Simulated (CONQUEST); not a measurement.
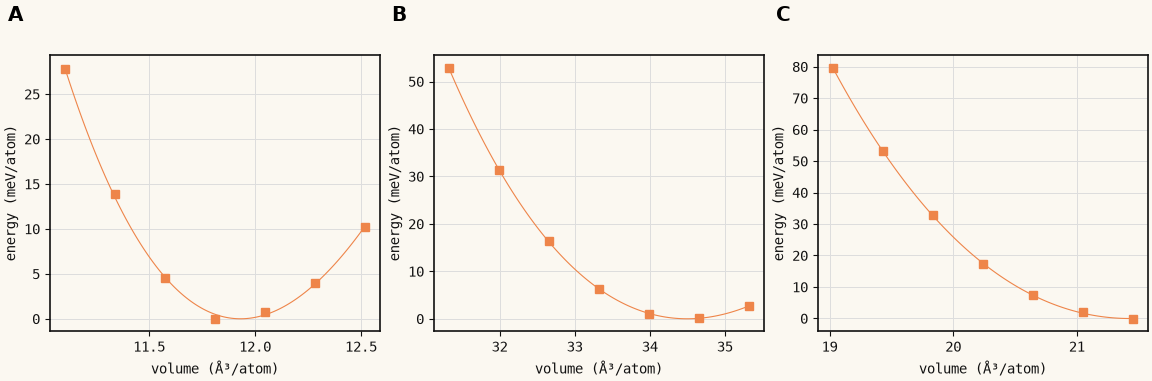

Each panel shows the energy against volume for one of these solids: Cu, Fm-3m (No. 225); GaP, F-43m (No. 216); LaTe₃, Cmcm (No. 63).

How it was computed, with CONQUEST 1.3: DFT in numerical atomic orbitals with pseudopotentials, no spin polarisation; energies at scaled volumes of the given cell, shape and fractions fixed, counted from the fit's minimum, third-order Birch-Murnaghan fit. Level: PBE.

Match the panels to the solids.

Answer. A is Cu (energy from 0.01 meV/atom to 27.77 meV/atom, V0 11.93 Å³/atom, B0 129 GPa); B is LaTe₃ (energy from 0.16 meV/atom to 52.89 meV/atom, V0 34.5 Å³/atom, B0 46.7 GPa); C is GaP (energy from −0.11 meV/atom to 79.53 meV/atom, V0 21.43 Å³/atom, B0 77.4 GPa).

For GaP, limits of the calculation: the fit and the printed pressures don't fully agree, or the minimum lies near the end of the range; small atomic basis.

For LaTe₃, limits of the calculation: shape and atomic fractions are frozen while scaling, which makes layered, chain and framework solids too stiff.

Run times: 3 timed runs behind this (PBE equation of state) needed 5 to 39 min of wall time each, on one thread of various Intel Xeon processors. The hosts were shared with other jobs.
